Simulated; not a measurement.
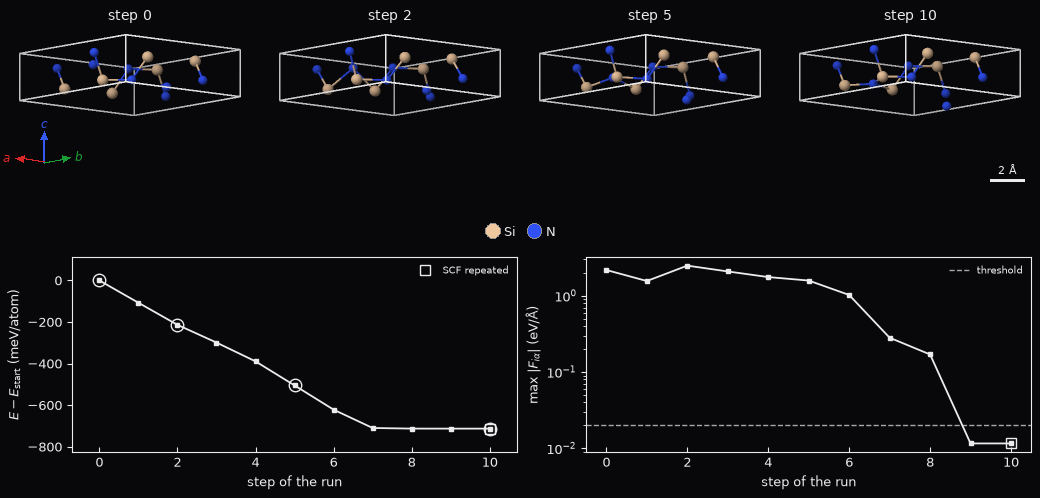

Frames of a relaxation of crystalline Si₃N₄ (set up in P6_3), marked on the history of the run. A ball-and-stick model of the cell of the calculation, seen from a free direction.

Method: DFT, PBE, plane-wave PAW, default files, scalar-relativistic, frozen cores. Settings: plane-wave cutoff 420 eV; k-point mesh 4 × 4 × 10; occupations fermi dirac; smearing width 0.02 eV; no spin polarisation; potentials kind: paw, frozen_core: stored; atoms relaxed in a fixed cell; force threshold 0.02 eV/Å; at most 60 steps.

Question: What happens along the run?

Answer: The energy falls by 713 meV per atom in 9 accepted moves (10 points after the start). The largest force component goes from 2.2 to 0.012 eV/Å. 1 step only repeated the SCF at the same geometry. The largest moves, 1.19 Å, are those of N atoms. Largest moves by element: N 1.19 Å, Si 0.22 Å. The cell stays as it was. Some distances before and after: N–Si 2.287 → 3.378 Å, N–Si 2.229 → 1.728 Å, N–Si 1.772 → 1.734 Å, N–Si 1.699 → 1.734 Å. New near contacts form: N–Si (2.23 → 1.73 Å). Bond angles that change, for instance: Si–N–Si 125.4° → 123.1°, Si–N–Si 120.9° → 123.1°. The space group (tolerance 0.01 Å) goes from P6_3 (No. 173) to P6_3/m (No. 176). From step 0 to 2: Si atoms move most (0.36 Å), energy −213 meV per atom. From step 2 to 5: N atoms move most (0.59 Å), energy −291 meV per atom. From step 5 to 10: N atoms move most (0.39 Å), energy −208 meV per atom.

| step | E − E(0), meV/atom | largest force component, eV/Å | note |
| --- | --- | --- | --- |
| 0 | 0.00 | 2.1756 |  |
| 1 | -107.15 | 1.5612 |  |
| 2 | -213.45 | 2.4831 |  |
| 3 | -298.73 | 2.0835 |  |
| 4 | -389.09 | 1.7585 |  |
| 5 | -504.84 | 1.5827 |  |
| 6 | -621.44 | 1.0245 |  |
| 7 | -709.58 | 0.2818 |  |
| 8 | -712.46 | 0.1700 |  |
| 9 | -712.60 | 0.0116 |  |
| 10 | -712.60 | 0.0116 | same geometry, SCF repeated |

A run of the calculation behind this (14 atoms in its input) took 92 s on one thread of AMD EPYC 9R14 (Zen 4), with a peak memory of 0.49 GiB. The command was `dft run input.yaml --threads 1 --pin off --max-ram 3072MiB --backend cpu --events-out ev --progress --plain --runs-dir out`. The host was shared with other jobs. The program was a development build.
